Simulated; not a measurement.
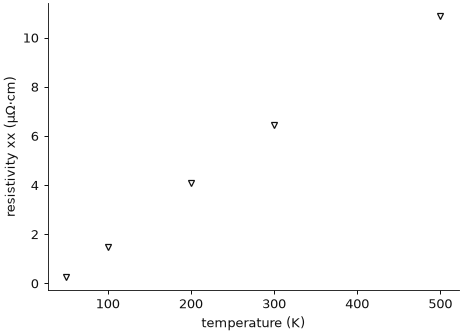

The figure shows the resistivity xx against temperature.

Calculation: plane-wave density functional theory, PAW datasets, Methfessel-Paxton smearing 0.2 eV: resistivity and Hall coefficient from the Boltzmann equation with scattering by harmonic phonons alone, displaced supercell. Level: PBE, no spin polarisation.

Q: For which of these solids was it computed?
A. TiAl, P4/mmm (No. 123), 16.2 Å³/atom
B. HfRu, Pm-3m (No. 221), 17.1 Å³/atom
C. LaAs, Fm-3m (No. 225), 29.7 Å³/atom

A: B, HfRu: resistivity xx from 0.3 μΩ·cm to 10.9 μΩ·cm. The others give: TiAl, resistivity xx from 0.3 μΩ·cm to 28.6 μΩ·cm; LaAs, resistivity xx from 7 μΩ·cm to 131 μΩ·cm.

For HfRu, limits of the calculation: no spin-orbit coupling, which matters for these elements; not converged in the fine mesh; small supercell, couplings not converged in it.

For LaAs, limits of the calculation: no spin-orbit coupling, which matters for these elements; not converged in the fine mesh; small supercell, couplings not converged in it.

For TiAl, limits of the calculation: not converged in the fine mesh; small supercell, couplings not converged in it.

Run times: 3 timed runs behind this (PBE phonon) took 21 to 99 s of wall time each, on 8 threads of various AMD EPYC and Intel Xeon processors. Launch command: `dft run input.yaml --threads 8 --pin off --max-ram 15360MiB --backend cpu --events-out ev --progress --plain --runs-dir out`. The hosts were shared, and the program was a development build.
